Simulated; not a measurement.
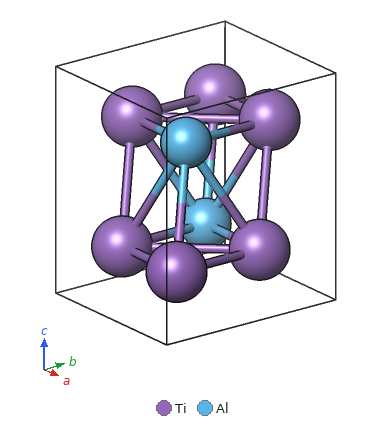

Drawn in the ball-and-stick manner and seen slightly off an axis. Lines trace the edges of the conventional unit cell.

Ti3Al, space group P6_3/mmc (No. 194), a = 5.76 Å, b = 5.76 Å, c = 4.72 Å, α = 90.00°, β = 90.00°, γ = 120.00°.

The numbers come from an electronic-structure code, DFT PBE, scalar-relativistic, plane waves, PAW, using wavefunction cutoff 420 eV, k-grid 12×12×8, Gaussian smearing of 0.15 eV, no spin polarisation.

### Is the electronic structure metallic or gapped?

No gap: in this calculation bands cross the Fermi level.

### State the hydrostatic pressure.

The computed pressure is -1.7 GPa (stretched: it would shrink). The stress isn't hydrostatic: its largest component is 3.2 GPa in size.

The initial geometry was a structure as deposited in the Crystallography Open Database. The cell was then strained or its atoms displaced on purpose. The program was used for an electronic-structure calculation on it.

Cost: the PBE single point behind this (8 atoms in its input) needed 12 s (wall time) on 2 threads of virtual AMD Turin (Zen 5), with a peak memory of 0.75 GiB. The host was shared with other jobs. The program was a development build.
